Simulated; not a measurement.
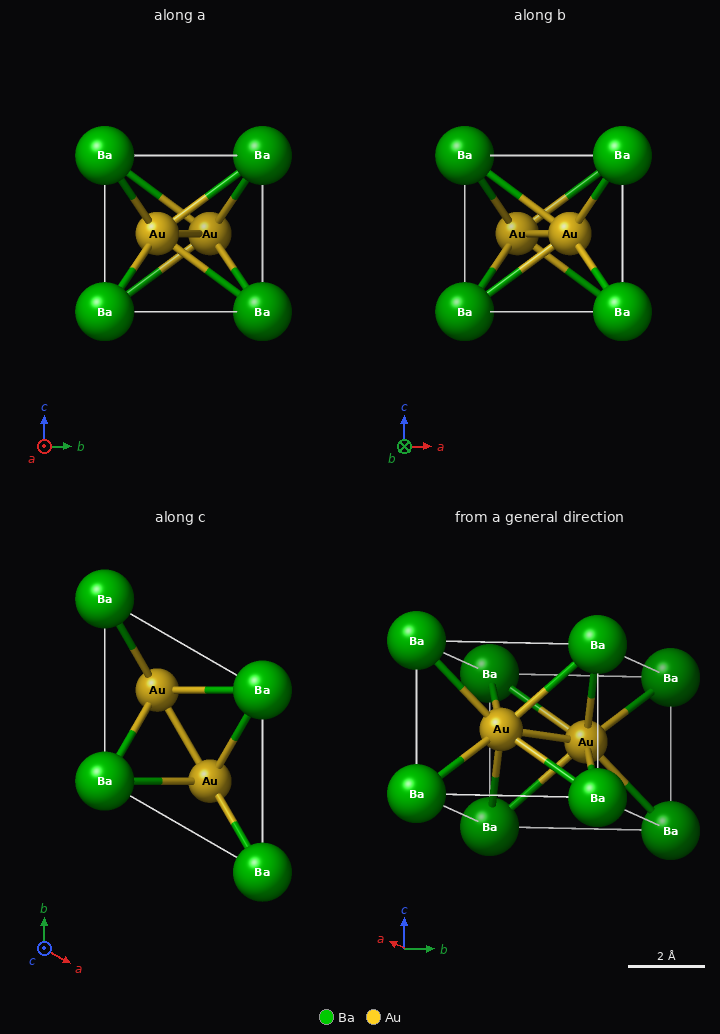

The crystal in a ball-and-stick representation, seen along the a axis, along the b axis, along the c axis and from a general direction. The lines enclose the conventional unit cell; boundary atoms appear with their images.

> Read off the composition.

BaAu2. The cell holds 1 Ba, 2 Au, counting shared atoms by their share.

> Which space group does it belong to?

P6/mmm (No. 191), with Ba on 1a and Au on 2d.

> What is the topology of the bonding, in broad terms?

The bonds build a three-dimensional framework.

The cell started as a structure as deposited in the Crystallography Open Database. Earlier steps of the study, as a rule a relaxation of our own, may have changed the cell and positions, so they can lie some per cent off the listed ones. A calculation with the program used it as input.

Timing: the run behind this (3 atoms in its input) needed 33 s of wall time on one thread of Arm Neoverse V1, with a peak memory of 0.49 GiB. The host was shared, and the program was a development build.
